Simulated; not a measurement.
# Geometry relaxation, with input and output: Ga$_{2}$O$_{3}$ (part 3 of 3)

The same run, continued: Ga$_{2}$O$_{3}$ (C2/m, 10 atoms in the cell); DFT PBE, scalar-relativistic, plane waves, PAW, no spin polarisation; cutoff 420 eV, 8×8×4 k-mesh, Gaussian smearing of 0.02 eV. The structure derives from a Materials Project entry.

Geometry of the input (Å; fractional positions):
```
6.1402  -1.5238  0.0000
6.1402  1.5238  0.0000
-1.3841  0.0000  5.6503
Ga 0.3412  0.3412  0.6853
Ga 0.6588  0.6588  0.3147
Ga 0.9095  0.9095  0.2052
Ga 0.0905  0.0905  0.7948
O  0.5035  0.5035  0.7433
O  0.4965  0.4965  0.2567
O  0.8266  0.8266  0.4368
O  0.1734  0.1734  0.5632
O  0.1645  0.1645  0.1092
O  0.8355  0.8355  0.8908
```

## Output, continued
```
  k-point 77: bands = ["-10.6688", "-10.3048", "-10.1463", "-9.8386", "-9.5521", "-9.3364", "-5.4070", "-5.4012", "-5.4001", "-5.3802", "-5.3281", "-5.3252", "-5.2225", "-5.2072", "-5.1820", "-5.1679", "-5.0844", "-5.0830", "-5.0618", "-5.0552", "-5.0014", "-4.9787", "-4.9532", "-4.9013", "-4.4253", "-4.2802", "2.0233", "2.2722", "2.4606", "2.9647", "4.0808", "4.5393", "4.7623", "4.9932", "5.2055", "5.4966", "5.7685", "6.3482", "6.6427", "6.8554", "6.9236", "6.9246", "6.9756", "7.5492", "12.3176", "12.5429", "13.3835", "13.6666", "14.3743", "15.0213", "17.0659", "17.4437", "18.9552", "19.3042"]
--- Relaxed structure (7 steps of the walk, 7 accepted, 2 SCFs on fresh bases) ---
  F+E_penalty+E_count = -18540.11883701 eV   max|allowed force component| = 1.553e-3 eV/Å   (the final SCF, on the basis selected at the relaxed cell)
  cell:  # Å, volume = 109.6365 Å³
    - [6.227064011372643, -1.541633370247907, 0.006229326283219172]
    - [6.227064011372643, 1.541633370247907, 0.006229326283219172]
    - [-1.3979711485182547, 7.991241080790883e-35, 5.708922851459812]
  atoms:
    - { symbol: Ga, position: [0.34149685730292223, 0.34149685730292223, 0.6858235542597951] }
    - { symbol: Ga, position: [0.6585031426970778, 0.6585031426970778, 0.31417644574020515] }
    - { symbol: Ga, position: [0.9100739588096242, 0.9100739588096242, 0.20527225895775822] }
    - { symbol: Ga, position: [0.08992604119037574, 0.08992604119037574, 0.794727741042242] }
    - { symbol: O, position: [0.5039749255825814, 0.5039749255825814, 0.7433111729642519] }
    - { symbol: O, position: [0.4960250744174187, 0.4960250744174187, 0.2566888270357482] }
    - { symbol: O, position: [0.8263039782155454, 0.8263039782155454, 0.43566350876429133] }
    - { symbol: O, position: [0.1736960217844548, 0.1736960217844548, 0.5643364912357091] }
    - { symbol: O, position: [0.163508507423857, 0.163508507423857, 0.10920085360542382] }
    - { symbol: O, position: [0.8364914925761431, 0.8364914925761431, 0.8907991463945762] }
```

## Trajectory as extended XYZ (Å, eV, eV/Å), 9 frames, from step=1 to step=9
```
10
Lattice="6.1402 -1.5238 0.0000 6.1402 1.5238 0.0000 -1.3841 0.0000 5.6503" Properties=species:S:1:pos:R:3:forces:R:3 step=1 energy=-18540.04068 pressure_GPa=6.74
Ga    3.2411    0.0000    3.8720    0.0282   0.0000   0.0480
Ga    7.6552    0.0000    1.7783   -0.0282   0.0000  -0.0480
Ga   10.8854    0.0000    1.1595    0.0205   0.0000  -0.0197
Ga    0.0110    0.0000    4.4908   -0.0205   0.0000   0.0197
O     5.1547    0.0000    4.2001   -0.0045   0.0000  -0.0224
O     5.7416    0.0000    1.4502    0.0045   0.0000   0.0224
O     9.5468    0.0000    2.4679    0.0118   0.0000   0.0161
O     1.3495    0.0000    3.1824   -0.0118   0.0000  -0.0161
O     1.8691    0.0000    0.6168    0.1519   0.0000   0.0143
O     9.0272    0.0000    5.0336   -0.1519   0.0000  -0.0143
10
Lattice="6.1856 -1.5338 0.0007 6.1856 1.5338 0.0007 -1.3937 0.0000 5.6904" Properties=species:S:1:pos:R:3:forces:R:3 step=2 energy=-18540.09202 pressure_GPa=2.63
Ga    3.2720    0.0000    3.8997   -0.0065   0.0000   0.0301
Ga    7.7055    0.0000    1.7920    0.0065   0.0000  -0.0301
Ga   10.9658    0.0000    1.1673    0.0324   0.0000  -0.0014
Ga    0.0117    0.0000    4.5245   -0.0324   0.0000   0.0014
O     5.1989    0.0000    4.2322    0.0107   0.0000  -0.0310
O     5.7786    0.0000    1.4595   -0.0107   0.0000   0.0310
O     9.6148    0.0000    2.4807    0.0106   0.0000   0.0224
O     1.3627    0.0000    3.2110   -0.0106   0.0000  -0.0224
O     1.8706    0.0000    0.6228    0.0897   0.0000   0.0386
O     9.1069    0.0000    5.0689   -0.0897   0.0000  -0.0386
10
Lattice="6.2160 -1.5418 0.0014 6.2160 1.5418 0.0014 -1.3999 0.0000 5.7060" Properties=species:S:1:pos:R:3:forces:R:3 step=3 energy=-18540.09785 pressure_GPa=0.14
Ga    3.2888    0.0000    3.9123   -0.0179   0.0000   0.0133
Ga    7.7433    0.0000    1.7966    0.0179   0.0000  -0.0133
Ga   11.0235    0.0000    1.1727    0.0233   0.0000   0.0031
Ga    0.0087    0.0000    4.5362   -0.0233   0.0000  -0.0031
O     5.2268    0.0000    4.2413    0.0183   0.0000   0.0111
O     5.8054    0.0000    1.4676   -0.0183   0.0000  -0.0111
O     9.6628    0.0000    2.4880   -0.0058   0.0000   0.0059
O     1.3693    0.0000    3.2209    0.0058   0.0000  -0.0059
O     1.8789    0.0000    0.6256    0.0126   0.0000   0.0077
O     9.1532    0.0000    5.0832   -0.0126   0.0000  -0.0077
10
Lattice="6.2176 -1.5413 0.0052 6.2176 1.5413 0.0052 -1.3968 0.0000 5.7093" Properties=species:S:1:pos:R:3:forces:R:3 step=4 energy=-18540.09772 pressure_GPa=-0.02
Ga    3.2902    0.0000    3.9187   -0.0161   0.0000   0.0012
Ga    7.7481    0.0000    1.8010    0.0161   0.0000  -0.0012
Ga   11.0279    0.0000    1.1798    0.0107   0.0000   0.0076
Ga    0.0105    0.0000    4.5399   -0.0107   0.0000  -0.0076
O     5.2294    0.0000    4.2501    0.0119   0.0000  -0.0001
O     5.8089    0.0000    1.4695   -0.0119   0.0000   0.0001
O     9.6670    0.0000    2.4964    0.0002   0.0000   0.0034
O     1.3714    0.0000    3.2233   -0.0002   0.0000  -0.0034
O     1.8826    0.0000    0.6256    0.0032   0.0000   0.0135
O     9.1557    0.0000    5.0940   -0.0032   0.0000  -0.0135
10
Lattice="6.2208 -1.5412 0.0059 6.2208 1.5412 0.0059 -1.3969 0.0000 5.7062" Properties=species:S:1:pos:R:3:forces:R:3 step=5 energy=-18540.09783 pressure_GPa=0.00
Ga    3.2896    0.0000    3.9180    0.0091   0.0000   0.0000
Ga    7.7552    0.0000    1.8000   -0.0091   0.0000   0.0000
Ga   11.0357    0.0000    1.1817    0.0052   0.0000   0.0036
Ga    0.0091    0.0000    4.5363   -0.0052   0.0000  -0.0036
O     5.2316    0.0000    4.2480   -0.0015   0.0000   0.0005
O     5.8132    0.0000    1.4701    0.0015   0.0000  -0.0005
O     9.6724    0.0000    2.4962    0.0000   0.0000   0.0025
O     1.3724    0.0000    3.2218    0.0000   0.0000  -0.0025
O     1.8841    0.0000    0.6249    0.0016   0.0000   0.0013
O     9.1607    0.0000    5.0931   -0.0016   0.0000  -0.0013
10
Lattice="6.2212 -1.5410 0.0060 6.2212 1.5410 0.0060 -1.3969 0.0000 5.7063" Properties=species:S:1:pos:R:3:forces:R:3 step=6 energy=-18540.09784 pressure_GPa=0.00
Ga    3.2907    0.0000    3.9178   -0.0011   0.0000   0.0012
Ga    7.7549    0.0000    1.8004    0.0011   0.0000  -0.0012
Ga   11.0364    0.0000    1.1819   -0.0016   0.0000  -0.0009
Ga    0.0091    0.0000    4.5363    0.0016   0.0000   0.0009
O     5.2321    0.0000    4.2482   -0.0004   0.0000  -0.0005
O     5.8135    0.0000    1.4700    0.0004   0.0000   0.0005
O     9.6732    0.0000    2.4966    0.0003   0.0000  -0.0007
O     1.3724    0.0000    3.2216   -0.0003   0.0000   0.0007
O     1.8843    0.0000    0.6251   -0.0006   0.0000  -0.0006
O     9.1613    0.0000    5.0932    0.0006   0.0000   0.0006
10
Lattice="6.2212 -1.5410 0.0060 6.2212 1.5410 0.0060 -1.3969 0.0000 5.7063" Properties=species:S:1:pos:R:3:forces:R:3 step=7 energy=-18540.11860 pressure_GPa=0.30
Ga    3.2907    0.0000    3.9178   -0.0014   0.0000  -0.0002
Ga    7.7549    0.0000    1.8004    0.0014   0.0000   0.0002
Ga   11.0364    0.0000    1.1819   -0.0017   0.0000  -0.0013
Ga    0.0091    0.0000    4.5363    0.0017   0.0000   0.0013
O     5.2321    0.0000    4.2482   -0.0009   0.0000  -0.0007
O     5.8135    0.0000    1.4700    0.0009   0.0000   0.0007
O     9.6732    0.0000    2.4966   -0.0013   0.0000   0.0007
O     1.3724    0.0000    3.2216    0.0013   0.0000  -0.0007
O     1.8843    0.0000    0.6251   -0.0001   0.0000  -0.0004
O     9.1613    0.0000    5.0932    0.0001   0.0000   0.0004
10
Lattice="6.2271 -1.5416 0.0062 6.2271 1.5416 0.0062 -1.3980 0.0000 5.7089" Properties=species:S:1:pos:R:3:forces:R:3 step=8 energy=-18540.11788 pressure_GPa=0.01
Ga    3.2943    0.0000    3.9196    0.0008   0.0000   0.0011
Ga    7.7619    0.0000    1.8018   -0.0008   0.0000  -0.0011
Ga   11.0472    0.0000    1.1832    0.0015   0.0000   0.0001
Ga    0.0089    0.0000    4.5382   -0.0015   0.0000  -0.0001
O     5.2374    0.0000    4.2498    0.0009   0.0000   0.0001
O     5.8187    0.0000    1.4716   -0.0009   0.0000  -0.0001
O     9.6819    0.0000    2.4975   -0.0003   0.0000  -0.0006
O     1.3743    0.0000    3.2239    0.0003   0.0000   0.0006
O     1.8837    0.0000    0.6255    0.0002   0.0000  -0.0001
O     9.1725    0.0000    5.0959   -0.0002   0.0000   0.0001
10
Lattice="6.2271 -1.5416 0.0062 6.2271 1.5416 0.0062 -1.3980 0.0000 5.7089" Properties=species:S:1:pos:R:3:forces:R:3 step=9 energy=-18540.11884 pressure_GPa=0.02
Ga    3.2943    0.0000    3.9196    0.0008   0.0000   0.0010
Ga    7.7619    0.0000    1.8018   -0.0008   0.0000  -0.0010
Ga   11.0472    0.0000    1.1832    0.0016   0.0000   0.0002
Ga    0.0089    0.0000    4.5382   -0.0016   0.0000  -0.0002
O     5.2374    0.0000    4.2498    0.0008   0.0000   0.0001
O     5.8187    0.0000    1.4716   -0.0008   0.0000  -0.0001
O     9.6819    0.0000    2.4975   -0.0004   0.0000  -0.0006
O     1.3743    0.0000    3.2239    0.0004   0.0000   0.0006
O     1.8837    0.0000    0.6255    0.0003   0.0000   0.0000
O     9.1725    0.0000    5.0959   -0.0003   0.0000   0.0000
```

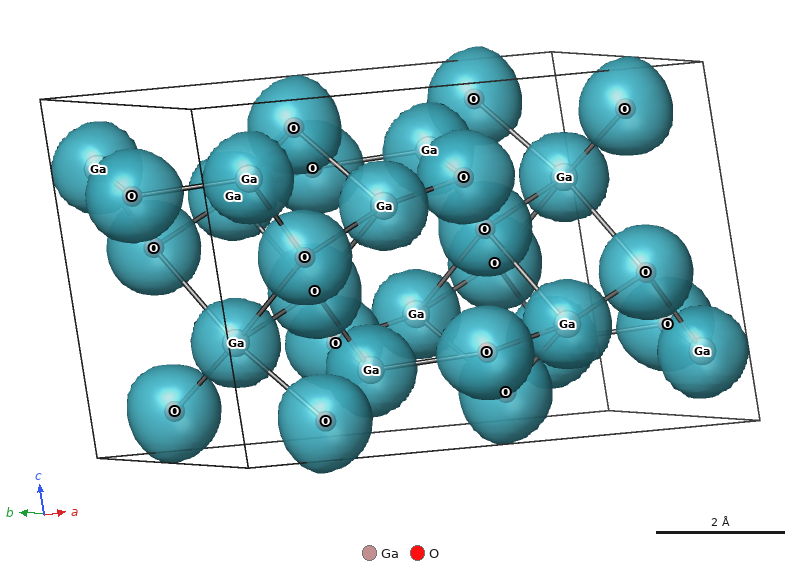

**Figure 1.** Isosurface of the valence electron density at 1 e/Å³ (cyan), seen at an oblique angle. Sticks mark near contacts. The outline is the cell set on symmetry axes. At this value the density breaks into separate islands; it holds about 70 % of the electrons treated as valence (semicore included). It is pinched off along the Ga–O (1.86 Å), Ga–O (1.97 Å), Ga–O (2.04 Å) and Ga–O (2.11 Å) contacts. On the grid the lowest density along these lines, outside the cores, is 0.79 e/Å³ (Ga–O, 1.86 Å), 0.62 e/Å³ (Ga–O, 1.97 Å), 0.53 e/Å³ (Ga–O, 2.04 Å) and 0.45 e/Å³ (Ga–O, 2.11 Å). The plotted fields are those of the smooth pseudo-waves, so they aren't physical inside the PAW spheres.

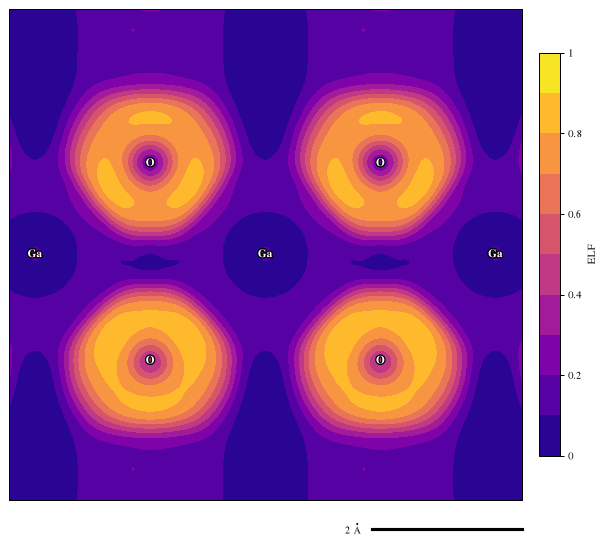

**Figure 2.** ELF on the (100) plane of the conventional cell. Atoms in the plane: Ga and O. Ga–O (1.97 Å): the ELF is about 0.35 at the midpoint. Ga–O (2.11 Å): the ELF is about 0.25 at the midpoint.

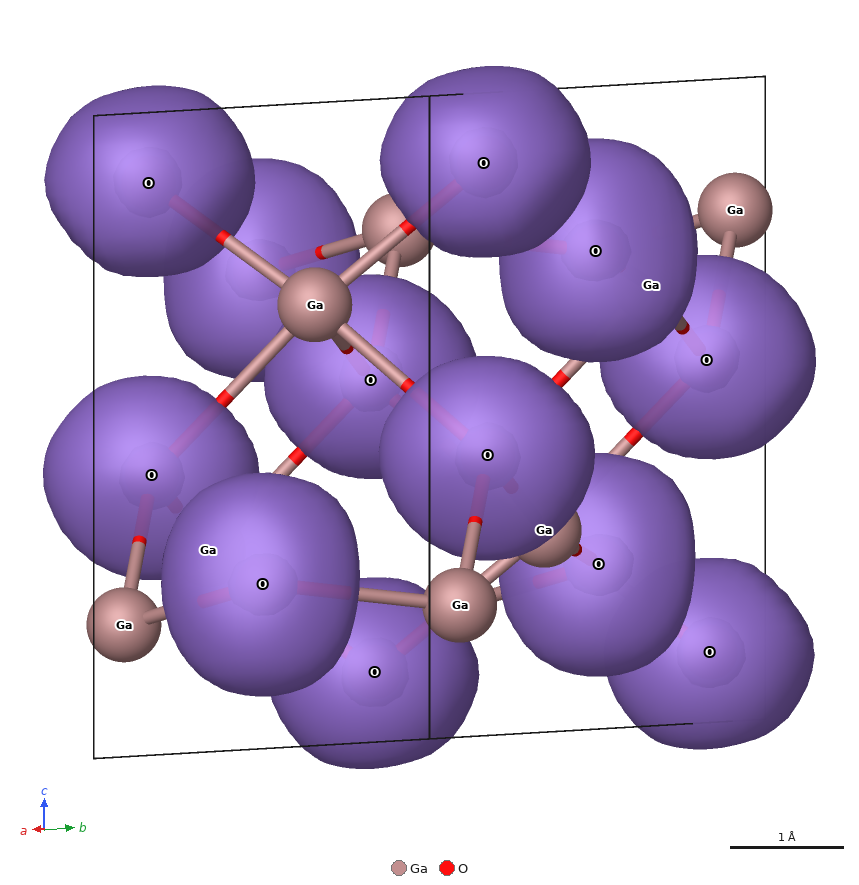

**Figure 3.** Isosurface of the ELF at 0.6 (purple), seen along [110]. Only the valence region is drawn (cores and ρ < 0.01 e/Å³ removed). Sticks mark near contacts. The outline is the cell set on symmetry axes. Profiles from the grid: Ga–O (1.86 Å): the ELF is about 0.40 at the midpoint. Ga–O (1.97 Å): the ELF is about 0.35 at the midpoint.

Cost: the PBE cell relaxation behind this (10 atoms in its input) took 30 s on 8 threads of Arm Neoverse V2, with a peak memory of 0.82 GiB. Command: `dft run input.yaml --threads 8 --pin off --max-ram 16384MiB --backend cpu --events-out ev --progress --plain --runs-dir out`. The host was shared, and the program was a development build.
